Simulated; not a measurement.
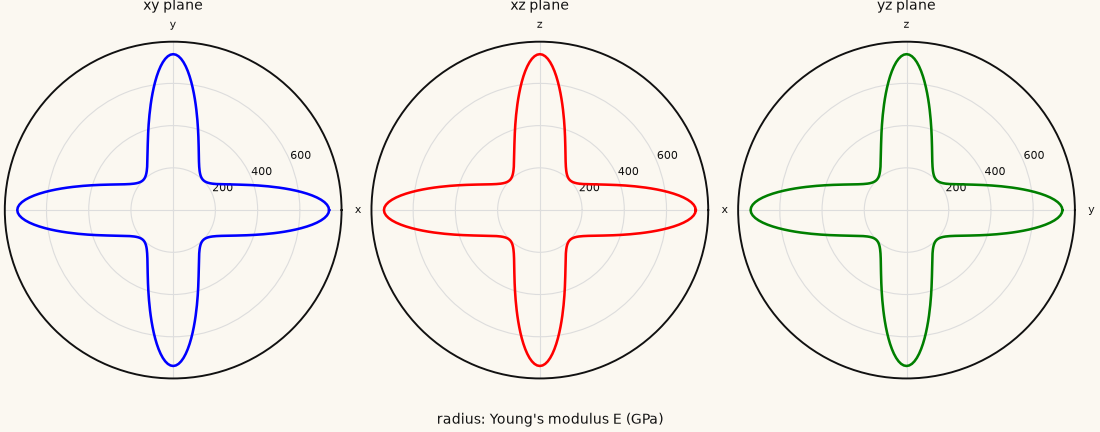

The picture above shows the Young's modulus as a function of direction in the xy, xz and yz planes for W₃N₄, space group Pm-3m (No. 221).

Structure:
```yaml
crystal:
  lattice:
    - [4.15741, 0.00000, 0.00000]
    - [0.00000, 4.15741, 0.00000]
    - [0.00000, 0.00000, 4.15741]
  atoms:
    - { symbol: W, position: [0.50000, 0.50000, 0.00000] }
    - { symbol: W, position: [0.00000, 0.50000, 0.50000] }
    - { symbol: W, position: [0.50000, 0.00000, 0.50000] }
    - { symbol: N, position: [0.50000, 0.50000, 0.50000] }
    - { symbol: N, position: [0.50000, 0.00000, 0.00000] }
    - { symbol: N, position: [0.00000, 0.50000, 0.00000] }
    - { symbol: N, position: [0.00000, 0.00000, 0.50000] }
```

Calculation: elastic stress-strain coefficients at zero temperature from small strains of the given cell, Voigt order xx yy zz yz xz xy, Cartesian axes of the cell vectors; plane waves with PAW datasets, Γ-centred k mesh. Level: LDA, no spin polarisation.

| setting | value |
| --- | --- |
| wave cutoff | 420 eV |
| k mesh | 8×8×8 |
| occupations | Fermi–Dirac |
| smearing width | 0.15 eV |
| ions | relaxed |
| strain amplitude | 0.005 |

This calculation gives: bulk modulus 389.4 GPa, shear modulus 121.4 GPa, least Young's modulus over all directions 161.7 GPa and largest 738.4 GPa.

Now the level changes from LDA to PBE, and the cell is that level's own (10.72 against 10.27 Å³/atom). What happens?

The bulk modulus falls from 389.4 to 344.1 GPa (−12 %), the shear modulus falls from 121.4 to 106.9 GPa (−12 %), the least Young's modulus over all directions falls from 161.7 to 150.7 GPa (−6.8 %) and the largest falls from 738.4 to 625.8 GPa (−15 %).

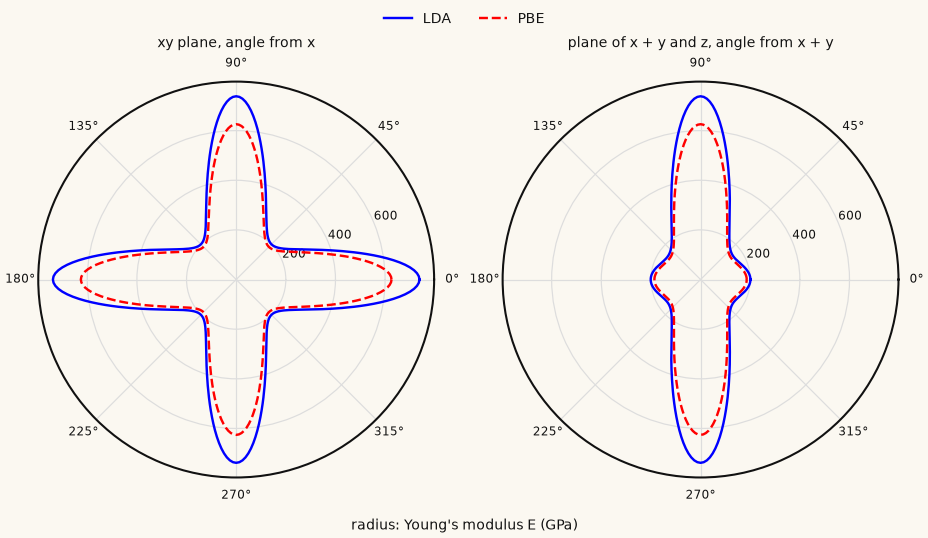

The two results together.

For both, limits of the calculation: cell is a saddle point at the zone centre; metal sensitive to the k mesh.

Wall time of the runs with 7 atoms in the input: LDA elastic-constant run, 39 s; PBE elastic-constant run, 43 s. They ran on 2 threads of Arm Neoverse V1. Launch command: `dft run input.yaml --threads 2 --pin off --max-ram 7168MiB --backend cpu --events-out ev --progress --plain --runs-dir out`. This isn't a like-for-like benchmark. The hosts were shared, so the times are rough. The program was a development build.
